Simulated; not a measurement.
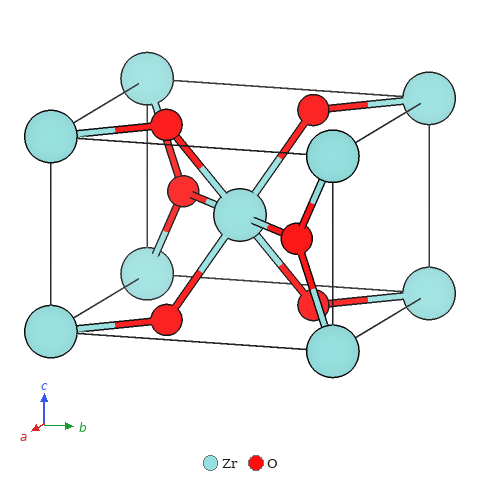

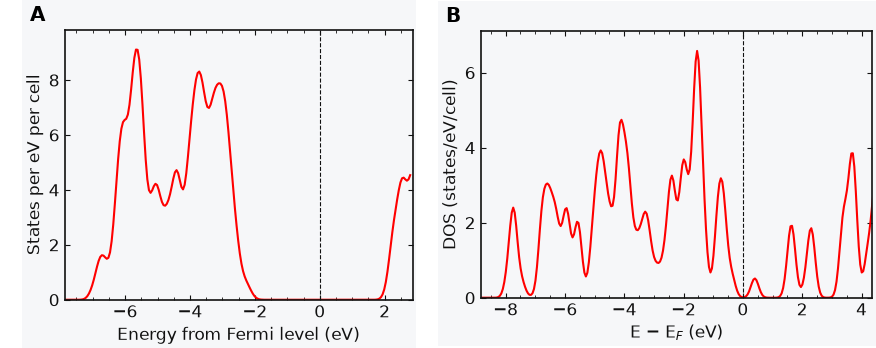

The first picture shows a structure, the second two computed total densities of states of different materials (energies from the Fermi level, put mid-gap where there is a gap; curves built from the levels of the k mesh are broadened by Gaussians of 0.3 to 0.4 eV). The structure was calculated with DFT, r2SCAN, plane waves, PAW, no spin polarisation.

### Which plot belongs to the structure shown?

A. The structure is ZrO$_{2}$, space group P4_2/mnm, 6 atoms in the cell, and the calculation gives a gap of 4.1 eV. The other plot: B is WO$_{3}$, space group Pm-3m (No. 221), 4 atoms in the cell, hydrostatic strain −2.1% (PBE, gap 0.7 eV).

Time and hardware: of two timed runs behind this, the shorter took 0.76 s of wall time and the longer 5.4 s, on 4 threads of Arm Neoverse V2 or Intel Xeon Platinum 8259CL (Skylake/Cascade Lake). Shared hosts; development build.
